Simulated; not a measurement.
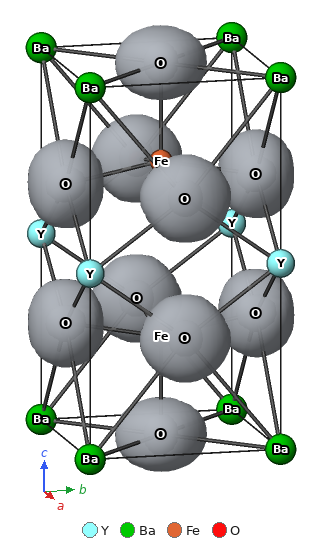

The picture shows: BaYFe₂O₅. Isosurface of the ELF at 0.7 (grey), seen slightly off an axis. Core shells are left out. Sticks mark near contacts.

Space group Pmmm; not relaxed (largest force 0.3 eV/Å); computed pressure about −11 GPa in this cell; computed without spin polarisation.

Level of theory: DFT, PAW plane waves, PBE.

```
CELL_PARAMETERS angstrom
3.94537 0.00000 0.00000
0.00000 3.92545 0.00000
0.00000 0.00000 7.58841
ATOMIC_POSITIONS crystal
Y 0.00000 0.00000 0.50000
Ba 0.00000 0.00000 0.00000
Fe 0.50000 0.50000 0.26399
Fe 0.50000 0.50000 0.73601
O 0.50000 0.50000 0.00000
O 0.50000 0.00000 0.31370
O 0.50000 0.00000 0.68630
O 0.00000 0.50000 0.31270
O 0.00000 0.50000 0.68730
```

**Identify the bonds, lone pairs and shells in this picture.**

At this value the surface marks out five regions wrapped around O (the valence shell of each), counted in one cell of 9 atoms. Regions shared between cells count once. Along the contacts the grid gives the following. Fe–O (2.00 Å): the ELF peaks at about 0.80 in the valence shell of O, 0.6 Å from its nucleus, and is about 0.20 at the midpoint (no localised pair shows between them). Y–O (2.42 Å): the ELF is about 0.10 at the midpoint (no shared electron pair shows on this line).

**Does the calculation give a band gap?**

It has no gap at the Fermi level in this calculation; for some compounds with open d or f shells that is a failure of the functional, or of the magnetic order tried, and not a property.

Timing: the run behind this (9 atoms in its input) took 66 s (wall time) on one thread (processor not recorded). The program was a development build.
